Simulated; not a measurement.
Consider Al15SiP16 (cell with a defect).

Input

```
crystal:
  lattice:
    - [5.5073398859, 5.5073398859, -5.5073398859]
    - [-5.5073398859, -5.5073398859, -5.5073398859]
    - [-5.5073398859, 5.5073398859, 5.5073398859]
  atoms:
    - { symbol: Si, position: [0.2636328892, 0.0092709305, 0.7545857679], spin: 0.2 }
    - { symbol: Al, position: [0.5, 0.75, 0.75] }
    - { symbol: Al, position: [0.75, 0.5, 0.75] }
    - { symbol: Al, position: [0.75, 0.0, 0.25] }
    - { symbol: Al, position: [0.0, 1.0, 0.0] }
    - { symbol: Al, position: [0.25, 0.75, 0.0] }
    - { symbol: Al, position: [0.5, 0.5, 0.0] }
    - { symbol: Al, position: [0.75, 0.25, 0.0] }
    - { symbol: Al, position: [0.0, 0.25, 0.75] }
    - { symbol: Al, position: [0.5, 0.0, 0.5] }
    - { symbol: Al, position: [0.75, 0.75, 0.5] }
    - { symbol: Al, position: [0.0, 0.75, 0.25] }
    - { symbol: Al, position: [0.25, 0.5, 0.25] }
    - { symbol: Al, position: [0.5, 0.25, 0.25] }
    - { symbol: Al, position: [0.0, 0.5, 0.5] }
    - { symbol: Al, position: [0.25, 0.25, 0.5] }
    - { symbol: P, position: [0.2573185539, 0.9933206723, 0.0045510084], spin: 0.2 }
    - { symbol: P, position: [0.5, 0.75, 0.0] }
    - { symbol: P, position: [0.75, 0.5, 0.0] }
    - { symbol: P, position: [0.75, 0.0, 0.5] }
    - { symbol: P, position: [0.0, 1.0, 0.25] }
    - { symbol: P, position: [0.25, 0.75, 0.25] }
    - { symbol: P, position: [0.5, 0.5, 0.25] }
    - { symbol: P, position: [0.75, 0.25, 0.25] }
    - { symbol: P, position: [0.0, 0.25, 0.0] }
    - { symbol: P, position: [0.4976616225, 0.9948362258, 0.7423627735], spin: 0.2 }
    - { symbol: P, position: [0.75, 0.75, 0.75] }
    - { symbol: P, position: [-0.0070170581, 0.7481603638, 0.4913669424], spin: 0.2 }
    - { symbol: P, position: [0.25, 0.5, 0.5] }
    - { symbol: P, position: [0.5, 0.25, 0.5] }
    - { symbol: P, position: [0.0, 0.5, 0.75] }
    - { symbol: P, position: [0.2462875973, 0.2454541655, 0.740012456], spin: 0.2 }
  host:
    lattice:
      - [0.0, 2.7536699429, 2.7536699429]
      - [2.7536699429, 0.0, 2.7536699429]
      - [2.7536699429, 2.7536699429, 0.0]
    atoms:
      - { symbol: Al, position: [0.0, 0.0, 0.0] }
      - { symbol: P, position: [0.75, 0.75, 0.75] }
basis:
  ecutwfc: 420
  xc_grid: 2
kpoints:
  mp_grid: { grid: [2, 2, 2], shift: [0.5, 0.5, 0.5] }
hamiltonian:
  xc: pbe
scf:
  occupations: { method: gaussian, width: 0.01 }
output:
  forces: true
  stress: false
  eigenvalues: true
  populations: true
  charged_corrections:
    defect_position: [0.25, 0.0, 0.75]
    epsilon: [[10.3826, 0.0, 0.0], [0.0, 10.3826, 0.0], [0.0, 0.0, 10.3826]]
  write_density: true
  write_potential: true
  elf: true
  volumetric_format: npy
magnetization:
  spin_polarized: true
relax:
  adjacent_minimum: "off"
  f_tol: 0.025
  max_steps: 45
```

Run with:

```sh
dft run input.yaml --threads 4 --pin off --max-ram 10240MiB --backend cpu --events-out ev --progress --plain --runs-dir out
```

The fields are those of the run's last geometry, not of the input's.

Spin-polarised.

These are results of DFT PBE, scalar-relativistic, plane waves, PAW, not measurements.

Q: What can the converged valence pseudo-density and electron localisation function tell about the bonding?

A: Si–P (2.31 Å): ρ is about 0.63 e/Å³ halfway; the ELF peaks at about 0.95 between the atoms.
Al–P (2.39 Å): the density is about 0.5 e/Å³ at the midpoint; the ELF peaks at about 0.95 between the atoms.
Al–P (2.42 Å): the density is about 0.48 e/Å³ at the midpoint; the ELF peaks at about 0.95 between the atoms.

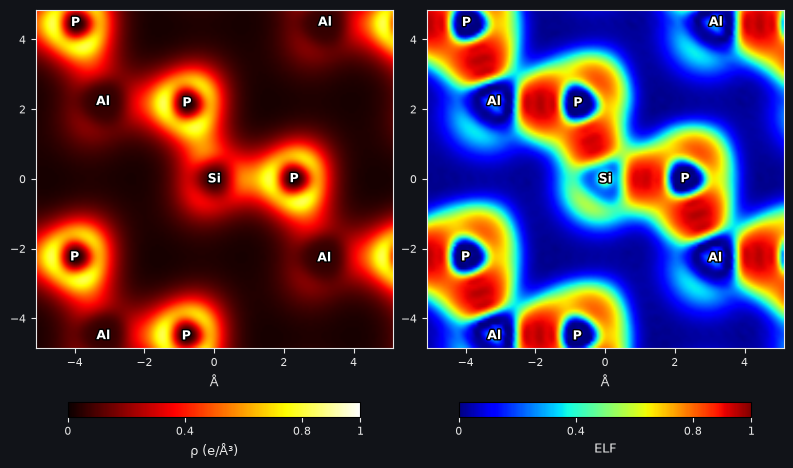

Computed valence pseudo-density and electron localisation function on the (100) plane of the calculation cell, in this order. 

Core electrons are frozen (PAW), and the valence fields are smoothed inside the atomic spheres.

Time and hardware: the PBE relaxation behind this (32 atoms in its input) took 44 s of wall time on 4 threads of AMD EPYC 9R45 (Zen 5), with a peak memory of 1.8 GiB. The machine was shared, so the time is rough. The program was a development build.
